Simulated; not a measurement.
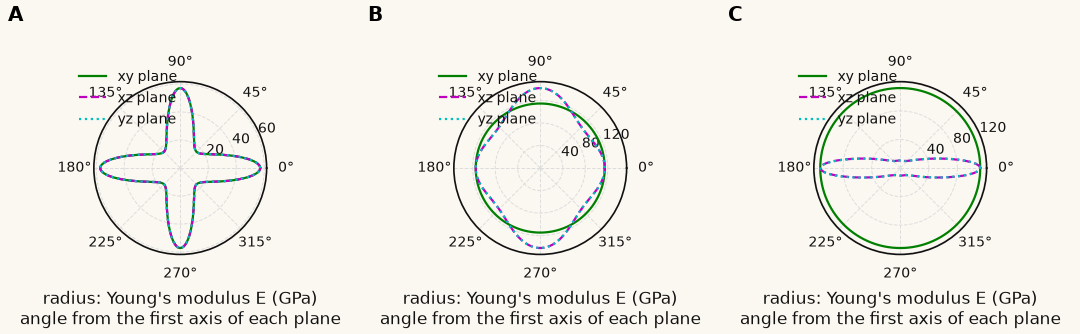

Each panel shows the Young's modulus as a function of direction in the xy, xz and yz planes for one of these solids: CsPbCl₃, Pm-3m (No. 221), 35.5 Å³/atom, ions relaxed; SnS₂, P-3m1 (No. 164), 23.4 Å³/atom, ions relaxed; ZnO, P6_3mc (No. 186), 11.8 Å³/atom, ions relaxed.

How it was computed, with an electronic-structure code: elastic stress-strain coefficients at zero temperature from small strains of the given cell, Voigt order xx yy zz yz xz xy, Cartesian axes of the cell vectors; plane waves with PAW datasets, Γ-centred k mesh. Level: PBEsol, no spin polarisation.

Question: Match the panels to the solids.

Answer: A is CsPbCl₃ (E along x, y, z: 57.1, 57.1, 57.1 GPa); B is ZnO (E along x, y, z: 115, 115, 142 GPa); C is SnS₂ (E along x, y, z: 112, 112, 10.6 GPa).

Run times: 3 timed runs behind this (PBEsol elastic-constant; inputs of 3 to 5 atoms) took 26 s to 8.7 min of wall time each, on 1 to 2 threads of Arm Neoverse V2. The hosts were shared, so the times are rough. The program was a development build.
